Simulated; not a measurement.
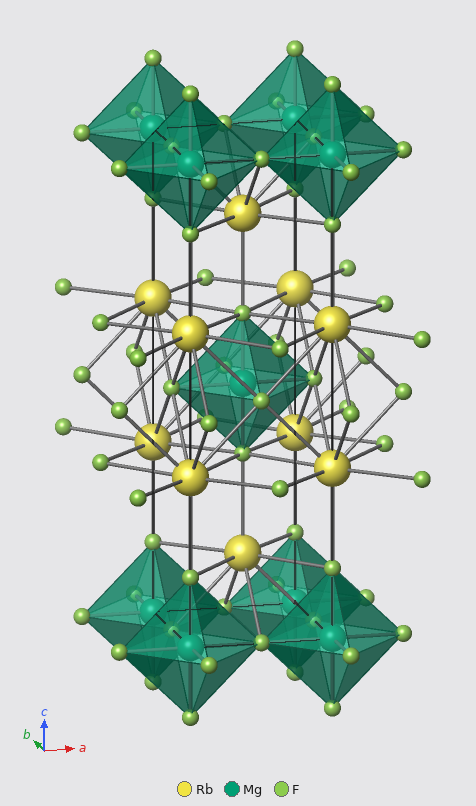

This polyhedral model is shown slightly off an axis. Atoms at the boundary of the conventional unit cell (the box) are drawn once for each face, edge or corner they touch. Some atoms of the next cells are drawn as well.

Rb₂MgF₄, K₂NiF₄ type, space group I4/mmm (No. 139), a = 4.052 Å, b = 4.052 Å, c = 13.788 Å, α = 90.00°, β = 90.00°, γ = 90.00°. Origin of the cell: a structure listed in the Materials Project. Earlier steps of the study, as a rule a relaxation of our own, may have changed the cell and positions, so they can lie some per cent off the listed ones. The program was used for an electronic-structure calculation on it.

This one geometry was computed with an electronic-structure code (DFT, plane waves, PAW) at five levels of theory: r2SCAN, PBE with spin-orbit coupling, PBE, HSE06 and PBE0. It was relaxed beforehand with r2SCAN.

**Which level gives the highest pressure at this volume, and what does that say about its equilibrium volume?**

Highest: PBE with spin-orbit coupling (2.9 GPa) and PBE (2.9 GPa), which points to the largest equilibrium volume. Lowest, with the smallest volume: r2SCAN (0.0 GPa). Levels within 0.5 GPa of each other can't be told apart.

**How does the band gap change with the level of theory?**

PBE with spin-orbit coupling: a gap of 6.53 eV, indirect; PBE: a gap of 6.53 eV, indirect; r2SCAN: a gap of 7.31 eV, indirect; HSE06: a gap of 8.61 eV, indirect; PBE0: a gap of 9.37 eV, indirect.

**Collect the results in a table.**

| level | cutoff (eV) | k-mesh of the run's cell | gap (eV) | pressure (GPa) |
| --- | --- | --- | --- | --- |
| r2SCAN | 500 | 8×8×8 | 7.31 | 0.0 |
| PBE with spin-orbit coupling | 420 | 8×8×8 | 6.53 | 2.9 |
| PBE | 420 | 8×8×8 | 6.53 | 2.9 |
| HSE06 | 420 | 6×6×6 | 8.61 | 1.1 |
| PBE0 | 420 | 6×6×6 | 9.37 | 1.0 |

Gaps are taken on the k-mesh or band path of each run.

Time and hardware: 5 timed runs behind this (inputs of 7 atoms) took 5.3 s to 3.3 min of wall time each (median 28 s), on 4 threads of Arm Neoverse V2. Of these: PBE band structure, 5.3 s; r2SCAN single point, 8.5 s; PBE0 single point, 2.8 min; HSE06 single point, 3.3 min. Launch command: `dft run input.yaml --threads 4 --pin off --max-ram 5529MiB --backend cpu --events-out ev --progress --plain --runs-dir out`. This isn't a like-for-like benchmark. The hosts were shared, and the program was a development build.
